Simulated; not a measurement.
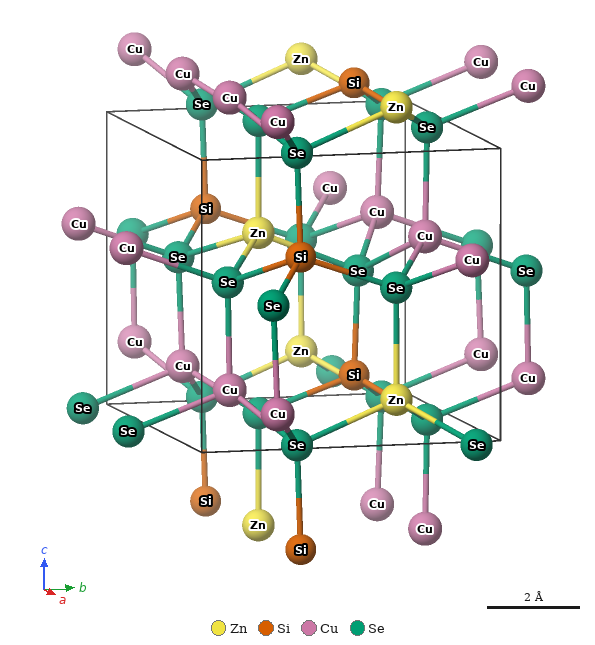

Drawn in the ball-and-stick manner and seen slightly off an axis. The box is the conventional unit cell; atoms on or close to its faces, edges and corners are drawn wherever they repeat. Periodic images bonded to atoms of the box are shown as well.

Cell dimensions are a = 7.741 Å, b = 6.771 Å, c = 6.450 Å, α = 90.00°, β = 90.00°, γ = 90.00°.

The composition is ZnCu2SiSe4.

### Determine the space group.

Pmn2_1 (No. 31).

### Give the coordination environment of Si.

Four Se in a tetrahedral arrangement at about 2.3 Å.

### What does the coordination shell of Se look like?

Each Se has two Cu, one Zn and one Si in a distorted tetrahedral arrangement (about 2.4 Å to Cu, 2.4 to 2.5 Å to Zn, 2.3 Å to Si).

### What is the topology of the bonding, in broad terms?

The bonds build a three-dimensional framework.

Its origin is a structure listed in the Materials Project. Earlier steps of the study may have refined or changed the cell and positions. The program was used for an electronic-structure calculation on it.

Cost: the PBE0 single point behind this (16 atoms in its input) took 2.1 min (wall time) on one NVIDIA H100 GPU, with 2 threads of AMD EPYC 7R13 (Zen 3). The host was shared, and the program was a development build.
